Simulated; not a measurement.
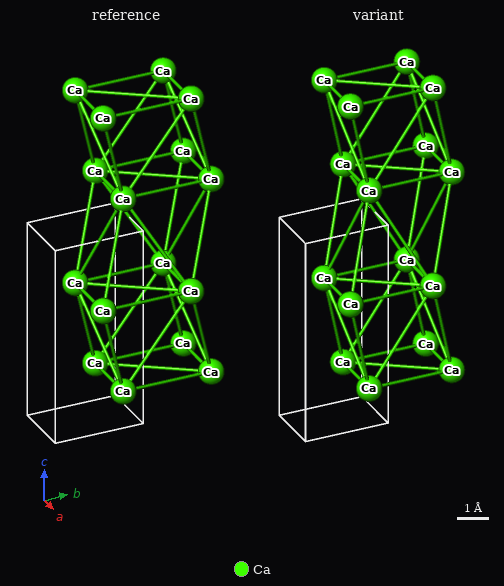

Left: a symmetric starting cell of Ca. Right: the same structure after one change, at the same scale. The picture is a ball-and-stick view of the cell of the calculation, repeated 2 × 2 × 2 with one cell outlined, seen slightly off an axis.

These are results of DFT PBE, scalar-relativistic, plane waves, PAW, not measurements. (plane-wave cutoff 420 eV; k-point mesh 12 × 12 × 8; occupations gaussian; smearing width 0.1 eV; no spin polarisation)

What was changed?

Answer. The cell is strained by +2.8 % along c and −6.2 % across it (volume −9.6 %), the atoms keeping their fractional coordinates. No relaxation follows. The starting cell wasn't computed here and needn't be at equilibrium, so the pressure needn't be due to the change alone.

How do the computed properties respond?

Answer. The pressure is 0.9 GPa (not all of it need come from the change, since the unchanged cell can be under pressure at this level too). The principal stresses (compression positive) are −1.3 GPa along c and 2.0 GPa across it. All forces vanish by symmetry. Among the bonded contacts that change: Ca–Ca 3.984 → 3.733 to 3.984 Å. The space group stays P6_3/mmc (No. 194).

Run time: the PBE single point behind this (2 atoms in its input) took 8.6 s (wall time) on one thread (processor not recorded). Launch command: `dft run input.yaml --threads 1 --pin off --max-ram 1331MiB --backend cpu --events-out ev --progress --plain --runs-dir out`. The program was a development build.
